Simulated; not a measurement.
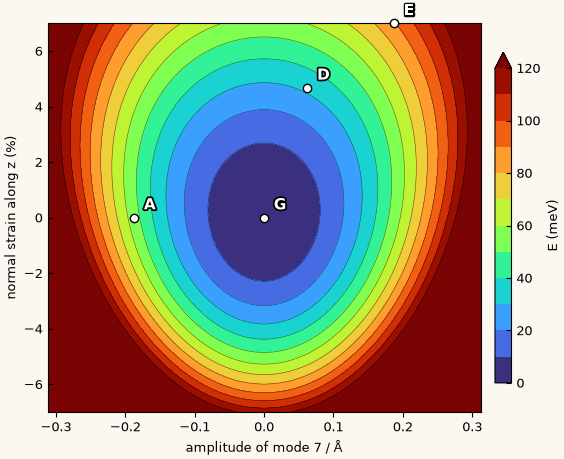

KCl (Fm-3m, No. 225; 4 atoms in the cell). The energy is mapped over a normal mode and a strain (zone-centre modes of the 4-atom cell of this scan, which folds in the wave vector (0, 0, 1/2) of the primitive cell) (x, y and z along the cube axes). The first coordinate is: amplitude of mode 7 (109 cm⁻¹), largest displacement in the unstrained cell; the second: normal strain along z. Nothing is relaxed (the pattern is fixed in fractional coordinates). The scan uses an 11 × 7 grid; 42 points were computed and 35 follow by symmetry. Points are written as (first, second). Energies: meV per cell, counted from the lowest grid point. These are results of an electronic-structure code, DFT PBEsol, scalar-relativistic, plane waves, PAW, not measurements. Settings: cutoff 420 eV, k-mesh 6×6×6, gaussian smearing 0.05 eV, no spin polarisation.

In the figure: filled contours, one colour for all values above the top of the scale, lettered points. Between grid points the surface is interpolated.

Is D the lowest point of the computed grid?

No. D lies 32 meV above the lowest grid point, which is at (0.000 Å, 0.00 %).

What kind of point is each of A, D, G: minimum, saddle, maximum or slope?

A: on a slope; D: on a slope; G: minimum. (In these two coordinates alone; a stationary point may lie a little off the grid point.)

Timing: the run behind this (4 atoms in its input) took 4.5 min (wall time) on one thread of Intel Xeon 6975P-C (Granite Rapids). The command was `dft run input.yaml --threads 1 --pin off --max-ram 2048MiB --backend cpu --events-out ev --progress --plain --runs-dir out`. The host was shared, and the program was a development build.
